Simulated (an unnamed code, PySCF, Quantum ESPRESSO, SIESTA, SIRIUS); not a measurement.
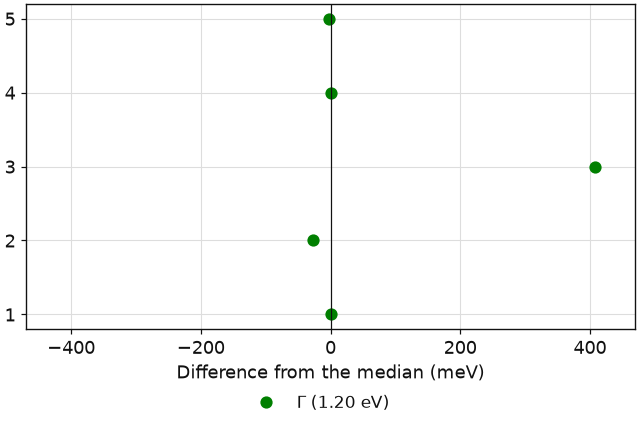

Lowest conduction level at Γ, counted from the valence-band top at Γ, for zincblende AgI, space group F-43m (No. 216), 2 atoms in the primitive cell; cubic a = 6.473 Å. Five programs ran PBEsol (no spin polarisation, no spin-orbit coupling) on the same cell and 7×7×7 k mesh. The plot shows each result less the median of the plane-wave runs, which the legend gives.

The programs are the unnamed code, PySCF, Quantum ESPRESSO, SIESTA and SIRIUS. Which number lies farthest out, and which program is it likely to be?

Number 3, off by +408 meV at Γ; it is SIESTA (local basis). The numbers: 1 the unnamed code; 2 PySCF; 3 SIESTA; 4 SIRIUS; 5 Quantum ESPRESSO.

The plane-wave programs (unnamed code, SIRIUS and Quantum ESPRESSO) agree within 4 meV at this point; their potentials differ as well, also in the shells treated as valence. PySCF departs by −27 meV (at Γ) and SIESTA departs by +408 meV (at Γ).

| program | kind | valence electrons | Γ (eV) |
| --- | --- | --- | --- |
| unnamed code | plane waves | 36 | 1.199 |
| PySCF | local basis | 18 | 1.171 |
| SIESTA | local basis | 26 | 1.606 |
| SIRIUS | plane waves | 26 | 1.198 |
| Quantum ESPRESSO | plane waves | 26 | 1.195 |

Settings. Unnamed-code PAW, 420 eV cutoff, Fermi-Dirac smearing of 0.05 eV (unnamed code). DZVP-MOLOPT-SR/GTH-PBE (potentials made for PBE), 7×7×7 k mesh in the self-consistent step, Fermi-Dirac smearing of 0.05 eV (PySCF 2.14.0). PseudoDojo 0.4 standard (PBEsol files), Fermi-Dirac smearing of 0.05 eV (SIESTA 5.4.2). PseudoDojo 0.4.1 PBEsol standard (scalar relativistic), 1127 eV cutoff, Fermi-Dirac smearing of 0.05 eV (SIRIUS 7.10.0). GBRV 1.5 PBEsol, 762 eV cutoff, Fermi-Dirac smearing of 0.05 eV (Quantum ESPRESSO).

Spin-orbit coupling is left out, which matters for I. LDA, GGA and most meta-GGA functionals understate gaps. PySCF and SIESTA: the basis of atomic orbitals isn't converged, which shifts gaps and empty levels. The unnamed code: the PAW data sets were made with another functional. PySCF: the potentials were made for another functional.

Wall time with 2 atoms in the input: PBEsol single point in the unnamed code, 3.9 s on 2 threads. The hosts were shared with other jobs. The unnamed code was a development build. The version of Quantum ESPRESSO was 7.5.
